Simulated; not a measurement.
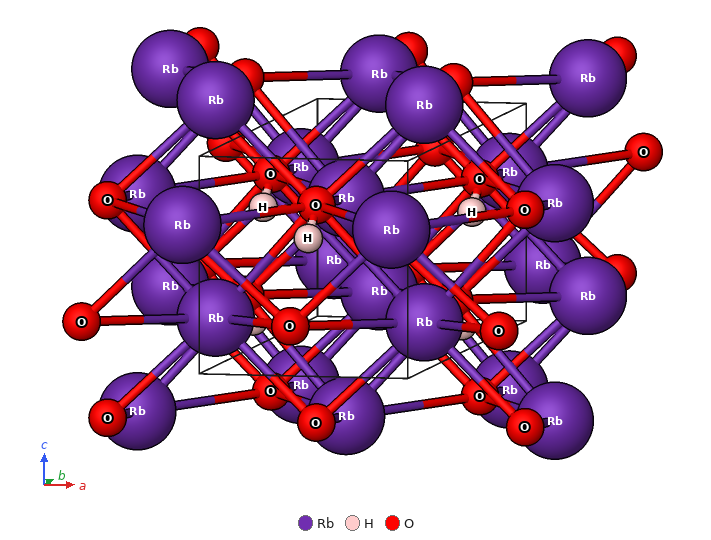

A ball-and-stick rendering, viewed slightly off an axis. Thin lines show the drawn cell (a repeat of the simulation cell), with boundary atoms drawn in all their periodic places. Every bond is drawn to its end, so some atoms lie outside the box.

RbHO, a = 4.303 Å, b = 11.321 Å, c = 4.408 Å, α = 90.00°, β = 90.00°, γ = 89.97°. Within 0.01 Å the space group is Cmc2_1 (No. 36), base-centred orthorhombic. The model was built from a structure listed in the Materials Project. The cell was then strained or its atoms displaced on purpose. It went into a calculation with the program.

This one geometry was computed with an electronic-structure code (DFT, plane waves, PAW) at three levels of theory: HSE06, r2SCAN and PBE. It was relaxed with r2SCAN and then strained.

Which level gives the highest pressure at this volume, and what does that say about its equilibrium volume?

Answer. Highest: PBE (-0.6 GPa), which points to the largest equilibrium volume. Lowest, with the smallest volume: HSE06 (-1.8 GPa) and r2SCAN (-2.3 GPa). Levels within 0.5 GPa of each other can't be told apart.

How does the band gap change with the level of theory?

Answer. PBE: a gap of 3.24 eV, direct; r2SCAN: a gap of 3.84 eV, direct; HSE06: a gap of 4.82 eV, direct.

Collect the results in a table.

Answer.
| level | cutoff (eV) | k-mesh of the run's cell | gap (eV) | pressure (GPa) |
| --- | --- | --- | --- | --- |
| HSE06 | 420 | 4×4×4 | 4.82 | -1.8 |
| r2SCAN | 500 | 6×6×6 | 3.84 | -2.3 |
| PBE | 420 | 6×6×6 | 3.24 | -0.6 |

Gaps are taken on the k-mesh or band path of each run.

Wall times with 6 atoms in the input: PBE single point, 6.3 s; r2SCAN single point, 18 s; HSE06 single point, 85 s. They ran on 4 threads of Arm Neoverse V1. Launch command: `dft run input.yaml --threads 4 --pin off --max-ram 4608MiB --backend cpu --events-out ev --progress --plain --runs-dir out`. This isn't a like-for-like benchmark. The hosts were shared, so the times are rough. The program was a development build.
